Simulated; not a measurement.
## A series of single points on BaTiO3

System: BaTiO3 (Cm, 5 atoms in the cell).
Method: DFT PBE, scalar-relativistic, plane waves, PAW, no spin polarisation.

The 9 runs differ only in the geometry, by a shift of atoms along one path in a fixed cell. The shift s is measured from run 5: O3 moves along the Cartesian direction (0.00, 0.00, 1.00). The structure derives from an entry of the Crystallography Open Database.

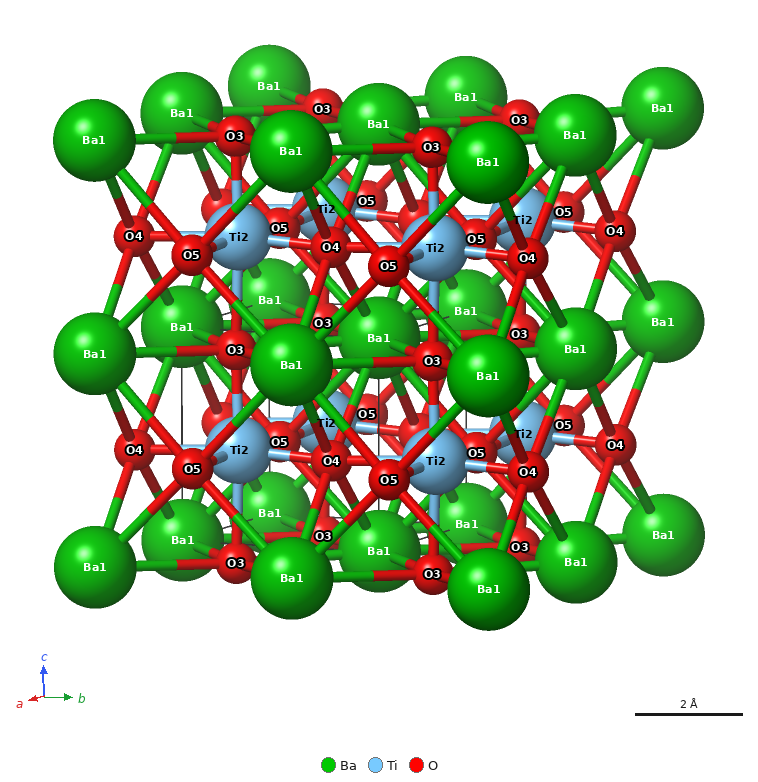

Figure 1. The structure of run 5 (ball-and-stick view of the cell of the calculation, repeated 2 × 2 × 2, seen slightly off an axis; atoms are numbered from 1 in the order of the input). An atom can appear more than once, as a periodic image.

### Input of run 5
```yaml
crystal:
  lattice:
    - [2.863070691, 1.6529946342, 2.356300394]
    - [-2.863070691, 1.6529946342, 2.356300394]
    - [0.0, -3.3059892684, 2.356300394]
  atoms:
    - { symbol: Ba, position: [0.0049545205, 0.0049545205, 0.0049545205] }
    - { symbol: Ti, position: [0.5191875227, 0.5191875227, 0.5191875227] }
    - { symbol: O, position: [0.4954670816, 0.4954670816, 0.9848434989] }
    - { symbol: O, position: [0.4883938465, 0.9777702638, 0.4883938465] }
    - { symbol: O, position: [0.9777702638, 0.4883938465, 0.4883938465] }
basis:
  ecutwfc: 420
kpoints:
  mp_grid: { grid: [6, 6, 6] }
hamiltonian:
  xc: pbe
scf:
  occupations: { method: gaussian, width: 0.05 }
output:
  forces: true
  stress: true
  eigenvalues: true
```

Command:
```bash
dft run input.yaml --threads 1 --pin off --max-ram 2560MiB --backend cpu --events-out ev --progress --plain --runs-dir out
```

Lattice vectors (Å) and fractional positions of run 5:
```
   2.863071    1.652995    2.356300
  -2.863071    1.652995    2.356300
   0.000000   -3.305989    2.356300
Ba  0.004955  0.004955  0.004955
Ti  0.519188  0.519188  0.519188
O   0.495467  0.495467  0.984843
O   0.488394  0.977770  0.488394
O   0.977770  0.488394  0.488394
```

Run 7 differs from it as follows:
```diff
-    - { symbol: O, position: [0.4954670816, 0.4954670816, 0.9848434989] }
+    - { symbol: O, position: [0.5096135518, 0.5096135518, 0.9989899691] }
```

### Results, with one run withheld

| run | shift s of O3 (Å) | free energy per atom, from the lowest run given (meV) | pressure (GPa) | gap on the mesh (eV) | force along the path (eV/Å) |
| --- | --- | --- | --- | --- | --- |
| 1 | −0.2500 | 26.94 | 2.98 | 2.80 | 1.481 |
| 2 | −0.2000 | 14.14 | 2.09 | 2.76 | 1.082 |
| 3 | −0.1500 | 5.24 | 1.29 | 2.73 | 0.701 |
| 4 | −0.1000 | 0.05 | 0.60 | 2.69 | 0.340 |
| 5 | 0.0000 | 0.00 | −0.46 | 2.50 | −0.322 |
| 6 | 0.0500 | 4.75 | −0.81 | 2.35 | −0.625 |
| 7 | 0.1000 | ? | ? | ? | ? |
| 8 | 0.1250 | 17.36 | −1.11 | 2.15 | −1.052 |
| 9 | 0.1500 | 22.96 | −1.15 | 2.09 | −1.188 |

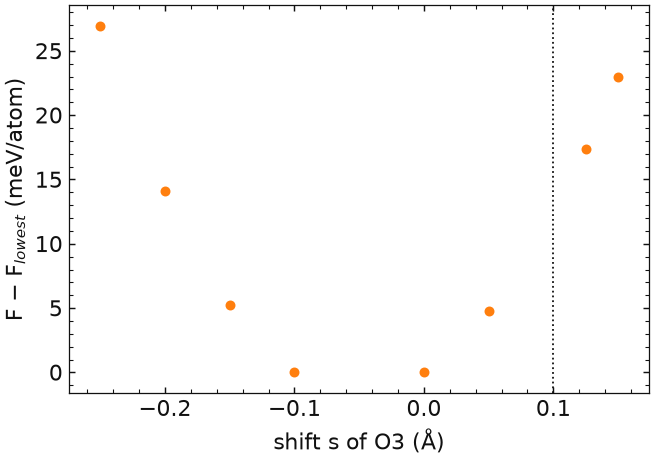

Figure 2. Free energy per atom of the runs given; the dotted line marks run 7.

Fit the runs given and predict run 7.

A cubic polynomial in the coordinate, fitted to the 8 runs given, misses them by at most 0.02 meV per atom. With x = s + 0.0469, it reads F = −1.6387 + 4.1761 x + 662.32 x² − 250.82 x³ (meV per atom). At run 7 it gives 12.47 meV per atom, and the run itself gives 12.45. The slope of the fit gives a force −dF/ds of −0.913 eV/Å along the path (summed over the atoms that move), and the printed forces give −0.913 eV/Å. The fit has its minimum at s = −0.0500 Å. The gap on the mesh goes, without turning, from 2.80 eV in run 1 to 2.09 eV in run 9; run 7 has 2.21 eV. These are gaps of this functional on this mesh, which can miss the band edges; they aren't the measured gap.

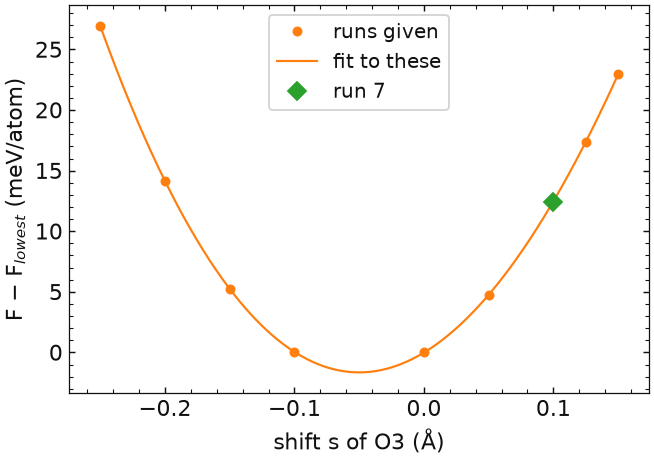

Figure 3. The fit and the withheld run.

### Output, shortened to warnings, some set-up lines, iterations and results (run 7)
```
Basis set: ecut = 420 eV, 1333 PW (Γ), exchange–correlation on 60×60×60 points (8 copies of the dense FFT grid, shifted against one another)
Symmetry: 2 space group operations
k-points: 68 of 216 (time reversal used)
Initial density: superposition of atomic densities (neutral atoms: chi_scale 0, normalization atom), corrected by the library's trained network
[...]
SCF iter   1: F=—  HF=-10159.561296 eV  |F-HF|=—  |Δ(HF+E_count)|=         —  Δρ=1.48e-3  dr2=8.82e-4  ethr=1.77e-3  ⟨swp⟩=6.1  Hψ=8520  notcnv=0
SCF iter   2: F=—  HF=-10159.561713 eV  |F-HF|=—  |Δ(HF+E_count)|=   4.17e-4  Δρ=7.24e-4  dr2=2.09e-4  ethr=2.20e-6  ⟨swp⟩=2.0  Hψ=3497  notcnv=0
SCF iter   3: F=—  HF=-10159.561916 eV  |F-HF|=—  |Δ(HF+E_count)|=   2.03e-4  Δρ=1.10e-4  dr2=1.15e-5  ethr=5.22e-7  ⟨swp⟩=2.9  Hψ=2804  notcnv=0
SCF iter   4: F=—  HF=-10159.562058 eV  |F-HF|=—  |Δ(HF+E_count)|=   1.42e-4  Δρ=3.68e-5  dr2=9.10e-7  ethr=2.88e-8  ⟨swp⟩=2.1  Hψ=2864  notcnv=0
SCF iter   5: F=-10159.562058 eV  HF=-10159.562058 eV  |F-HF|=5.81e-8  |Δ(HF+E_count)|=   1.66e-7  Δρ=1.24e-5  dr2=9.73e-8  ethr=2.27e-9  ⟨swp⟩=2.7  Hψ=3041  notcnv=0
SCF iter   6: F=-10159.562058 eV  HF=-10159.562058 eV  |F-HF|=2.18e-9  |Δ(HF+E_count)|=   1.48e-8  Δρ=3.17e-6  dr2=5.39e-9  ethr=2.43e-10  ⟨swp⟩=7.2  Hψ=8353  notcnv=0
SCF 1 converged in 6 iterations: F = -10159.562058 eV  dr2 = 5.39e-9
SCF converged after 6 iterations
Free energy (F): -10159.562058 eV
Harris-Foulkes:  -10159.562058 eV  (|F-HF|=2.18e-9)
Internal energy: -10159.562058 eV  (E = F + TS)
E sigma→0 (E₀):  -10159.562058 eV
Fermi energy:    10.815372 eV
--- Per-component energies (eV) ---
  E_band       = -162.964153
  E_kinetic    = 967.866237
  E_local      = -2175.729981  (includes V_loc(G=0)·N_el)
  E_nonlocal   = 203.738516
  E_hartree    = 847.632220
  E_xc         = -490.697170
  E_vxc        = -545.055881  (∫ρ·V_xc dr)
  E_paw        = -6744.519303  (= ΣΔE_a)
  E_vpaw       = -309.056460  (= ΣTr[D̂ρ^β])
  E_aug_tail   = 0.007367  (compensation charges beyond the density's cutoff)
  E_ewald      = -2767.859945
  E_smearing   = -0.000000  (= −TS)
  E_closure    = 0.000000  (closes the sum)
  Σ components = -10159.562058   (vs F -10159.562058, Δ=0.00e0)
--- Forces (eV/Å), atoms counted from 1 ---
  atom   1  Ba     0.00000000    -0.05721528     0.08617546
  atom   2  Ti     0.00000000     0.19566345     0.26030864
  atom   3  O      0.00000000     0.21679461    -0.91283659
  atom   4  O     -0.18822706    -0.17761878     0.28316297
  atom   5  O      0.18822706    -0.17761878     0.28316297
  max |Σ_I F_I| component: 2.66e-5 eV/Å
--- Stress (GPa, compression-positive) ---
       -0.298255       0.000000       0.000000
        0.000000      -1.554355       0.648791
        0.000000       0.648791      -1.266511
  P = ⅓ Tr σ = -1.0397 GPa (-10.397 kbar)
```

Time and hardware: 9 timed runs behind this (PBE single point; inputs of 5 atoms) took 9.1 to 10 s of wall time each (median 10 s), on one thread of Arm Neoverse V2. The hosts were shared, so the times are rough. The program was a development build.
